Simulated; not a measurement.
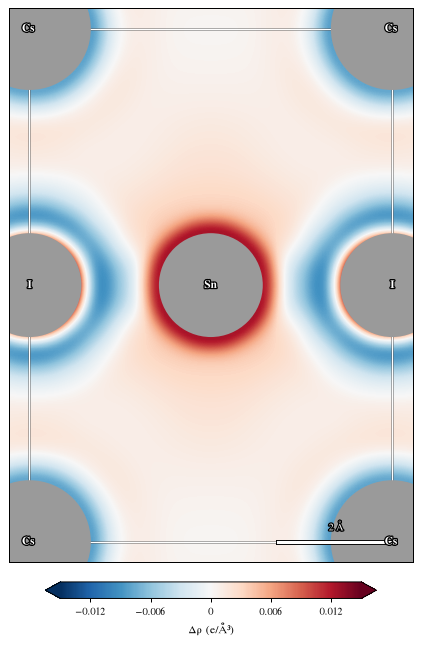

CsSnI3: difference of two self-consistent densities at the same geometry, ρ(LDA) − ρ(r2SCAN), on the (101̄) plane of the conventional cell. Grey discs cover the cores, where the PAW densities can't be compared. Cores are masked to 1.0 Å (Cs), 0.9 Å (Sn) and 0.9 Å (I).

Space group Pm-3m. Spin-orbit coupling, left out here, splits and shifts the levels of such heavy elements, by tenths of an eV up to several eV.

Both runs: unnamed code, scalar-relativistic, plane waves and PAW, cutoffs of 420 and 500 eV, same k-points and PAW files (made with PBE).

```xyz
5
Lattice="6.2057 0.0000 0.0000 0.0000 6.2057 0.0000 0.0000 0.0000 6.2057" Properties=species:S:1:pos:R:3 pbc="T T T"
Cs    0.0000    0.0000    0.0000
Sn    3.1029    3.1029    3.1029
I     0.0000    3.1029    3.1029
I     3.1029    0.0000    3.1029
I     3.1029    3.1029    0.0000
```

**What differs between the two levels of theory?**

Against r2SCAN, and outside the masked cores, the largest gain lies at the edge of the masked core of Sn, and the largest loss, 0.009 e/Å³, lies 1.3 Å from an iodine nucleus and 1.8 Å from a tin one.
Bader charges are Cs +0.88, Sn +0.99 and I −0.62 e with r2SCAN and Cs +0.85, Sn +0.88 and I −0.58 e with LDA.
At this volume the pressure is 0 GPa with r2SCAN and −1 GPa with LDA.
The gap on the mesh is 0.42 eV with r2SCAN and 0.29 eV with LDA.

Run times: 25 s (LDA) and 37 s (base cell), on 2 threads of Arm Neoverse N1 (shared host).
